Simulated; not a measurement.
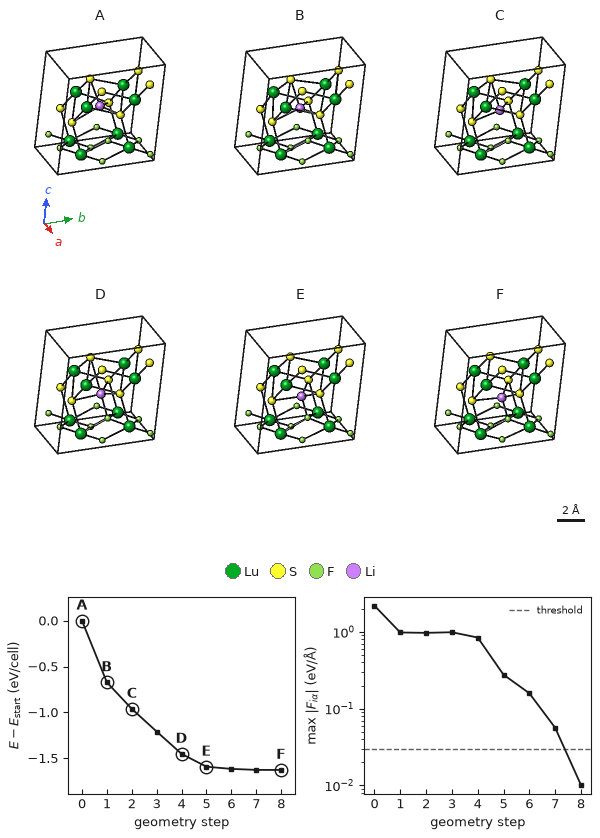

Frames of a relaxation of a defect cell of composition LiLu8S8F8, marked on the history of the run. The picture is a ball-and-stick view of the cell of the calculation, reduced to other axes (origin shifted), seen slightly off an axis. Lengths and directions refer to the drawn axes.

These are results of DFT PBE, scalar-relativistic, plane waves, PAW, not measurements.

Input
```yaml
crystal:
  lattice:
    - [3.9488336753, -6.8395805562, 0.0]
    - [7.8976673505, 0.0, 0.0]
    - [3.9488336753, -2.2798601854, 8.3238806503]
  atoms:
    - { symbol: Lu, position: [0.0, 0.5, 0.5] }
    - { symbol: Lu, position: [0.5, 0.5, 0.5] }
    - { symbol: Lu, position: [0.0, 0.0, 0.5] }
    - { symbol: Lu, position: [0.5, 0.0, 0.5] }
    - { symbol: Lu, position: [0.5092006778, -0.0029675125, 0.0080576171], spin: 0.125 }
    - { symbol: Lu, position: [1.0, 1.0, 0.0] }
    - { symbol: Lu, position: [0.4974456787, 0.4873311173, 0.0012969824], spin: 0.125 }
    - { symbol: Lu, position: [-0.0015312953, 0.4911962422, 0.010763581], spin: 0.125 }
    - { symbol: S, position: [0.1090866661, 0.6090866661, 0.1727400016] }
    - { symbol: S, position: [0.6041478787, 0.6043620032, 0.1691498236], spin: 0.125 }
    - { symbol: S, position: [0.1090866661, 0.1090866661, 0.1727400016] }
    - { symbol: S, position: [0.6090866661, 0.1090866661, 0.1727400016] }
    - { symbol: S, position: [0.8968959872, 0.387498085, 0.8266597624], spin: 0.125 }
    - { symbol: S, position: [0.3909133339, 0.3909133339, 0.8272599984] }
    - { symbol: S, position: [0.8951756801, 0.8903050264, 0.8132030693], spin: 0.125 }
    - { symbol: S, position: [0.3935406585, 0.8929364276, 0.822512937], spin: 0.125 }
    - { symbol: F, position: [0.3184935064, 0.8184935064, 0.5445194809] }
    - { symbol: F, position: [0.8184935064, 0.8184935064, 0.5445194809] }
    - { symbol: F, position: [0.3184935064, 0.3184935064, 0.5445194809] }
    - { symbol: F, position: [0.8184935064, 0.3184935064, 0.5445194809] }
    - { symbol: F, position: [0.6815064936, 0.1815064936, 0.4554805191] }
    - { symbol: F, position: [0.1815064936, 0.1815064936, 0.4554805191] }
    - { symbol: F, position: [0.6815064936, 0.6815064936, 0.4554805191] }
    - { symbol: F, position: [0.1815064936, 0.6815064936, 0.4554805191] }
    - { symbol: Li, position: [0.7219280173, 0.6894177101, 0.8902714557], spin: 0.125 }
  host:
    lattice:
      - [1.9744168376, 1.1399300927, 8.3238806503]
      - [-1.9744168376, 1.1399300927, 8.3238806503]
      - [0.0, -2.2798601854, 8.3238806503]
    atoms:
      - { symbol: Lu, position: [0.5, 0.5, 0.5] }
      - { symbol: Lu, position: [0.0, 0.0, 0.0] }
      - { symbol: S, position: [0.3909133339, 0.3909133339, 0.3909133339] }
      - { symbol: S, position: [0.6090866661, 0.6090866661, 0.6090866661] }
      - { symbol: F, position: [0.1815064936, 0.1815064936, 0.1815064936] }
      - { symbol: F, position: [0.8184935064, 0.8184935064, 0.8184935064] }
basis:
  ecutwfc: 420
  xc_grid: 2
kpoints:
  mp_grid: { grid: [2, 2, 2], shift: [0.0, 0.0, 0.0] }
hamiltonian:
  xc: pbe
scf:
  occupations: { method: gaussian, width: 0.02 }
  lower_state_search: "off"
output:
  forces: true
  stress: false
  eigenvalues: true
  populations: true
  charged_corrections:
    defect_position: [0.72222222, 0.69444444, 0.88888889]
    epsilon: [[16.6243, 0.0, 0.0], [0.0, 16.6243, 0.0], [0.0, 0.0, 13.8275]]
  write_density: true
  write_potential: true
  elf: true
  volumetric_format: npy
magnetization:
  spin_polarized: true
relax:
  adjacent_minimum: "off"
  f_tol: 0.03
  max_steps: 40
```

Launched with:
```bash
dft run input.yaml --threads 8 --pin off --max-ram 14336MiB --backend cpu --events-out ev --progress --plain --runs-dir out
```

> Describe the path.

Over 8 geometry steps the energy falls by 1.628 eV per cell of the calculation. The largest force component goes from 2.2 to 0.01 eV/Å. The atom that moves furthest is Li25 (1.02 Å roughly along [1 1 −3]). By element the largest moves are Li 1.02 Å, S 0.14 Å, Lu 0.11 Å, F 0.08 Å. The lattice vectors keep their values. Among the contacts that change: S10–Li25 2.328 → 3.446 Å, F18–Li25 2.881 → 1.797 Å, Lu8–Li25 2.387 → 3.085 Å, Lu5–Li25 2.567 → 3.085 Å. New near contacts form: F18–Li25 (2.88 → 1.80 Å). Near contacts open: S10–Li25 (2.33 → 3.45 Å). Bond angles that change, for instance: Lu6–S15–Li25 129.9° → 160.6°, Lu3–S15–Li25 107.1° → 78.6°, Lu6–S16–Li25 133.9° → 160.6°. The program noted that the starting moments weren't kept. Cost: 5.1 min on 8 threads of Arm Neoverse V2, on a shared host, peak memory 3.3 GiB. From step 0 to 1: Lu5 moves most (0.19 Å), energy −0.672 eV per cell of the calculation. From step 1 to 2: Li25 moves most (0.17 Å), energy −0.289 eV per cell of the calculation. From step 2 to 4: Li25 moves most (0.39 Å), energy −0.491 eV per cell of the calculation. From step 4 to 5: Li25 moves most (0.19 Å), energy −0.140 eV per cell of the calculation. From step 5 to 8: F18 moves most (0.12 Å), energy −35.1 meV per cell of the calculation.

Limits of the set-up: the k-point mesh may be coarse for a cell with partly filled bands; the periodic images lie only 7.9 Å apart, so the values are limited by the cell's size.
